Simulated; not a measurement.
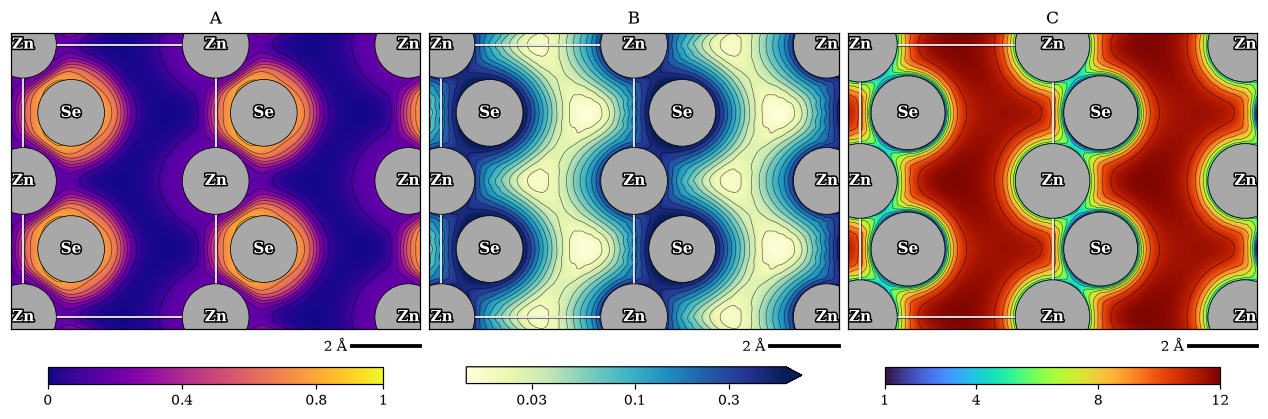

ZnSe: 3 fields on the (110) plane of the conventional cell, with unlabelled colour scales. Grey discs cover the atomic cores.

Space group F-43m.

These are results of DFT PBEsol, scalar-relativistic, plane waves, PAW, not measurements.

Question: Match the panels to the quantities (electron localisation function, electrostatic potential energy of an electron and valence pseudo-density).

Answer: Panel A: electron localisation function. Panel B: valence pseudo-density. Panel C: electrostatic potential energy of an electron (low next to the atoms, rising into the space between them). From the grid: Zn–Se (2.44 Å): ρ is about 0.47 e/Å³ halfway; the ELF is about 0.60 at the midpoint.

Run time: a run of the PBEsol cell relaxation behind this (2 atoms in its input) needed 3.8 s of wall time on one thread of Intel Xeon Platinum 8488C (Sapphire Rapids). The host was shared with other jobs. The program was a development build.
